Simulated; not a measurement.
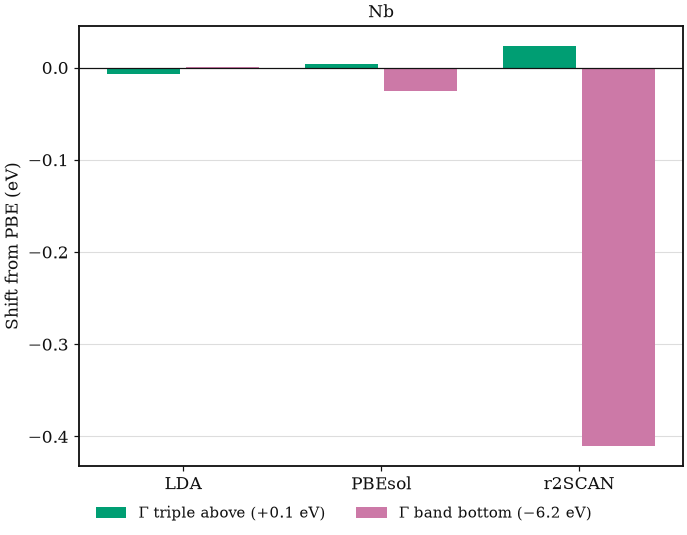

Levels near the Fermi level of fcc Nb, space group Fm-3m, 1 atom in the primitive cell (cubic a = 4.230 Å), a metal, by four methods on one cell, as shifts from PBE. Each level is counted from the Fermi level of its run and named by k point, degeneracy (spin aside) and side; the legend gives its PBE energy; the band bottom is the lowest valence level above the core-like shells.

Which method departs most from PBE, and how?

Answer. r2SCAN: it moves Γ triple above by +0.02 eV and Γ band bottom by −0.41 eV. At these levels the other methods stay within 0.03 eV of PBE.

How does the occupied bandwidth compare?

Answer. The Fermi level lies 6.20 eV (LDA), 6.20 eV (PBE), 6.22 eV (PBEsol) and 6.61 eV (r2SCAN) above the band bottom.

```
method  Γ triple above (eV)  Γ band bottom (eV)
   LDA                 0.08               −6.20
   PBE                 0.09               −6.20
PBEsol                 0.09               −6.22
r2SCAN                 0.11               −6.61
```

Settings. LDA: all-electron LAPW, 11×11×11 k mesh, Fermi-Dirac smearing of 0.05 eV. PBE: all-electron LAPW, 11×11×11 k mesh, Fermi-Dirac smearing of 0.05 eV. PBEsol: all-electron LAPW, 11×11×11 k mesh, Fermi-Dirac smearing of 0.05 eV. r2SCAN: all-electron LAPW, 11×11×11 k mesh, Fermi-Dirac smearing of 0.05 eV. No run carries moments or holds spin-orbit coupling.

This isn't the form of Nb at room conditions, which is bcc. The Fermi levels are those of this mesh and smearing.

Wall-clock times: PBE single point, 3.2 s; PBEsol single point, 4.8 s; r2SCAN single point, 5.4 s; LDA band structure, 5.8 s. They ran on one thread of various Arm Neoverse and Intel Xeon processors. Launch command of the longest: `dft run input.yaml --threads 1 --pin off --max-ram 3072MiB --backend cpu --events-out ev --progress --plain --runs-dir out`. This isn't a like-for-like benchmark. The hosts were shared, so the times are rough. The program was a development build.
